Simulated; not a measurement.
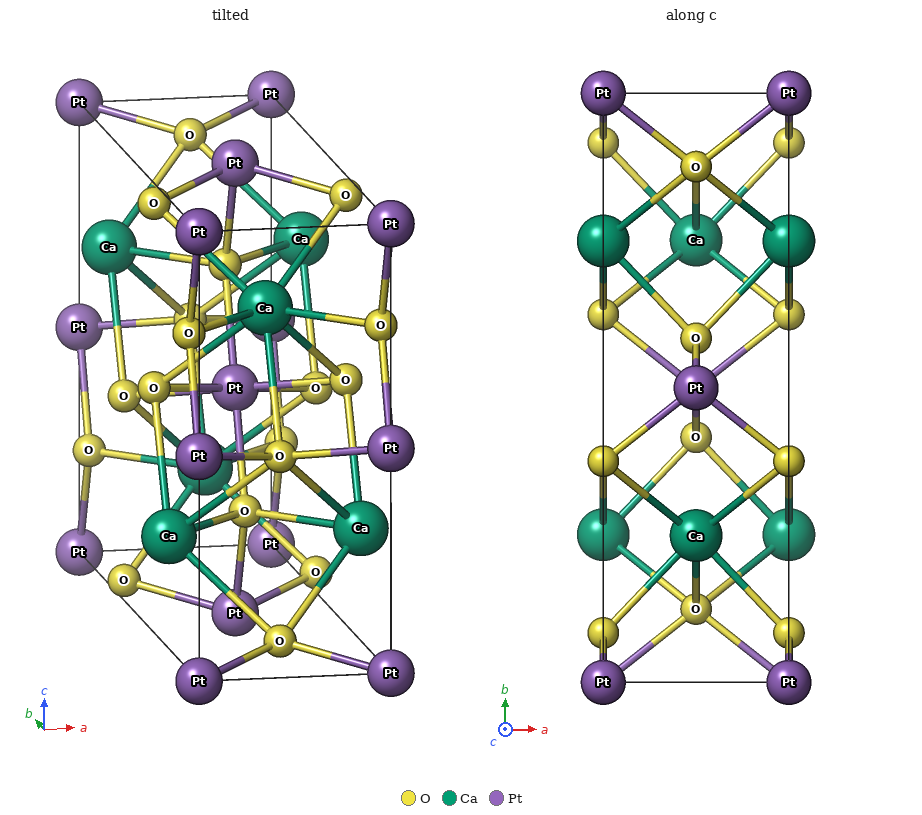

This ball-and-stick model is shown slightly off an axis and along the c axis. The conventional unit cell is drawn as a box.

Lattice: a = 3.10 Å, b = 9.84 Å, c = 7.29 Å, α = 90.00°, β = 90.00°, γ = 90.00°.

The composition is CaPtO$_{3}$.

Identify the Bravais lattice.

Base-centred orthorhombic.

Which of the 230 space groups is it?

Cmcm (No. 63), with O on 4c, Ca on 4c, O on 8f and Pt on 4a.

In how many dimensions do the bonds extend?

With all bonds counted the structure is a three-dimensional framework. Leaving out the bonds to Ca, what remains is PtO3 layers parallel to (010).

Origin: a structure as deposited in the Crystallography Open Database, scaled to 97.8 % of the listed volume; unrelaxed. It was run through an electronic-structure code as a DFT input.

At this level of theory the cell isn't at rest (compressed, at 14 GPa and force components up to 1.2 eV/Å), so its distances can differ from those at equilibrium, the more so the softer the solid.

The run behind this (10 atoms in its input) needed 95 s (wall time) on one thread (processor not recorded). The program was a development build.
